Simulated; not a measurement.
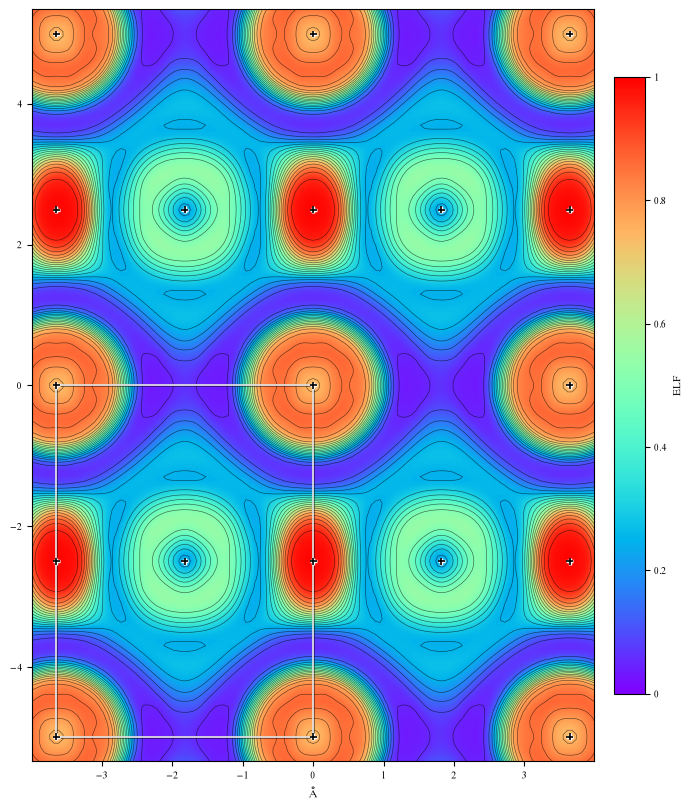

The ELF on a plane through atoms (crosses mark nuclei in the plane).

All numbers below come from DFT LDA, scalar-relativistic, plane waves, PAW.

Candidates:
A. CdSO₄, a = 6.46 Å, b = 4.62 Å, c = 4.66 Å, α = 90.00°, β = 90.00°, γ = 90.00°. Space group Pmn2₁.
B. CaH₂Pd, a = 3.64 Å, b = 3.64 Å, c = 3.41 Å, α = 90.00°, β = 90.00°, γ = 90.00°. Space group P4/mmm; a cell that goes back to a database of computed crystals (as listed there, or changed since), not necessarily the ambient phase.

Question: Which candidate gave the map?

Answer: Candidate B: CaH₂Pd on the (011̄) plane of the conventional cell, which holds Ca, H and Pd. Pd–H (1.82 Å): the ELF climbs to about 1 towards the hydrogen. Ca–H (2.49 Å): the ELF climbs to about 1 towards the hydrogen.

Run times: of two timed runs behind this (LDA cell relaxation; inputs of 4 to 12 atoms), the shorter needed 60 s of wall time and the longer 3.2 min, on 1 to 2 threads of Arm Neoverse V1 or Arm Neoverse V2. The hosts were shared, and the program was a development build.
